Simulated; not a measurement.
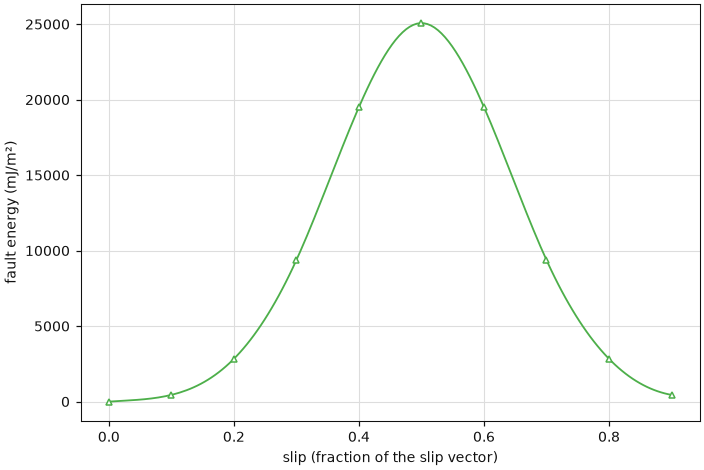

The picture above shows the fault energy against slip for HfO₂, space group Fm-3m (No. 225).

The given structure:
```yaml
crystal:
  lattice:
    - [-2.52916, -2.52916, 0.00000]
    - [2.52916, -2.52916, 0.00000]
    - [0.00000, 0.00000, 10.11664]
  atoms:
    - { symbol: Hf, position: [0.00000, 0.00000, 0.43750] }
    - { symbol: Hf, position: [0.50000, 0.50000, 0.68750] }
    - { symbol: Hf, position: [0.00000, 0.00000, 0.93750] }
    - { symbol: Hf, position: [0.50000, 0.50000, 0.18750] }
    - { symbol: O, position: [0.50000, 0.00000, 0.06250] }
    - { symbol: O, position: [0.00000, 0.50000, 0.31250] }
    - { symbol: O, position: [0.50000, 0.00000, 0.56250] }
    - { symbol: O, position: [0.00000, 0.50000, 0.81250] }
    - { symbol: O, position: [0.50000, 0.00000, 0.31250] }
    - { symbol: O, position: [0.00000, 0.50000, 0.56250] }
    - { symbol: O, position: [0.50000, 0.00000, 0.81250] }
    - { symbol: O, position: [0.00000, 0.50000, 0.06250] }
```

Calculation: rigid slide of a crystal across a plane by tilting cell vector c, one fault a cell, unrelaxed, by plane-wave density functional theory with PAW datasets, free energies less that of the undisturbed cell; scalar-relativistic. Level: r2SCAN, no spin polarisation.

```csv
setting,value
wave cutoff,500 eV
k mesh,6×6×3
occupations,Gaussian
smearing width,0.05 eV
k shift,"(0, 0, 0) (mesh steps)"
start,relaxed
height of the cut,0 (fraction of cell vector c)
slip vector,"(1, 0) (multiples of cell vectors a and b)"
```

The points at slip 0.6, 0.7, 0.8 and 0.9 follow from computed ones by symmetry.

From this curve and the settings, what does the calculation give for the shear traction and gap on the k mesh at the same points?

The shear traction goes from 0 GPa at slip 0.0 to −30 GPa at 0.9, not monotonically, with a high of 272 GPa at 0.4 and a low of −272 GPa at 0.6. The gap on the k mesh stays open and runs from 4.303 eV at slip 0.0 to 4.316 eV at 0.9, with its largest value, 4.316 eV, at 0.1, with its least value, 2.144 eV, at 0.5.

```json
{"slip (fraction of the slip vector)": "0.0", "shear traction (GPa)": "0", "gap on the k mesh (eV)": "4.303"}
{"slip (fraction of the slip vector)": "0.1", "shear traction (GPa)": "30", "gap on the k mesh (eV)": "4.316"}
{"slip (fraction of the slip vector)": "0.2", "shear traction (GPa)": "116", "gap on the k mesh (eV)": "3.964"}
{"slip (fraction of the slip vector)": "0.3", "shear traction (GPa)": "251", "gap on the k mesh (eV)": "3.195"}
{"slip (fraction of the slip vector)": "0.4", "shear traction (GPa)": "272", "gap on the k mesh (eV)": "2.445"}
{"slip (fraction of the slip vector)": "0.5", "shear traction (GPa)": "0", "gap on the k mesh (eV)": "2.144"}
{"slip (fraction of the slip vector)": "0.6", "shear traction (GPa)": "-272", "gap on the k mesh (eV)": "2.445"}
{"slip (fraction of the slip vector)": "0.7", "shear traction (GPa)": "-251", "gap on the k mesh (eV)": "3.195"}
{"slip (fraction of the slip vector)": "0.8", "shear traction (GPa)": "-116", "gap on the k mesh (eV)": "3.964"}
{"slip (fraction of the slip vector)": "0.9", "shear traction (GPa)": "-30", "gap on the k mesh (eV)": "4.316"}
```

Keep in mind: atoms far too close at some points of the scan; odd k mesh can miss points on the zone edge.

Cost: 6 of the runs behind this (r2SCAN single point; inputs of 12 atoms) needed 15 to 84 s of wall time each (median 66 s), on 2 threads of Intel Xeon at 2.7 GHz. Launch command: `dft run input.yaml --threads 2 --pin off --max-ram 5120MiB --backend cpu --events-out ev --progress --plain --runs-dir out`. The hosts were shared, so the times are rough. The program was a development build.
